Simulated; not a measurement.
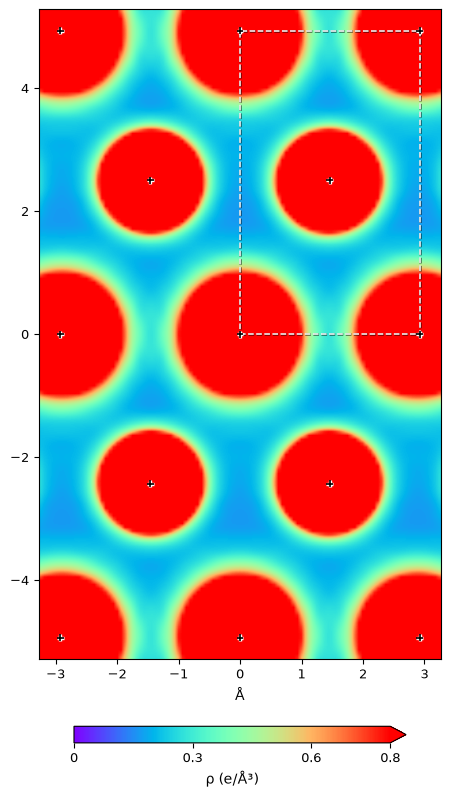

The valence electron density on a plane through atoms (crosses mark nuclei in the plane).

These are results of DFT PBE, spin-orbit coupling, plane waves, PAW, not measurements.

Candidates:
A. TiAu, a = 4.68 Å, b = 2.92 Å, c = 4.94 Å, α = 90.00°, β = 90.00°, γ = 90.00°. Space group Pmma; a structure from a database of computed crystals, not necessarily the ambient phase; started from the TiAu prototype, which need not be the ambient phase.
B. Cr2B, a = 5.13 Å, b = 5.13 Å, c = 4.28 Å, α = 90.00°, β = 90.00°, γ = 90.00°. Space group I4/mcm; started from the Cr2B prototype; the program warned that a starting moment wasn't kept.
C. CoSn, a = 5.36 Å, b = 5.36 Å, c = 4.29 Å, α = 90.00°, β = 90.00°, γ = 120.00°. Space group P6/mmm; a structure from a database of computed crystals, not necessarily the ambient phase; started from the CoSn prototype, which need not be the ambient phase; changed on purpose from its base cell (volume × 1.040); computed pressure about −5 GPa in this cell; the program warned that a starting moment wasn't kept.

Which candidate gave the map?

Answer. Candidate A: TiAu on the (100) plane of the conventional cell, which holds Au and Ti. Ti–Au (2.84 Å): ρ is about 0.27 e/Å³ halfway, with its minimum of 0.23 e/Å³ about 1.2 Å from Ti. Au–Au (2.92 Å): ρ at the midpoint is about 0.28 e/Å³.

Time and hardware: 3 timed runs behind this (inputs of 4 to 6 atoms) took 2.7 to 7.3 min of wall time each, on 4 threads of Arm Neoverse V2. Of these: PBE fixed-volume relaxation with spin-orbit coupling, 2.7 min. Launch command: `dft run input.yaml --threads 4 --pin off --max-ram 7168MiB --backend cpu --events-out ev --progress --plain --runs-dir out`. The hosts were shared, and the program was a development build.
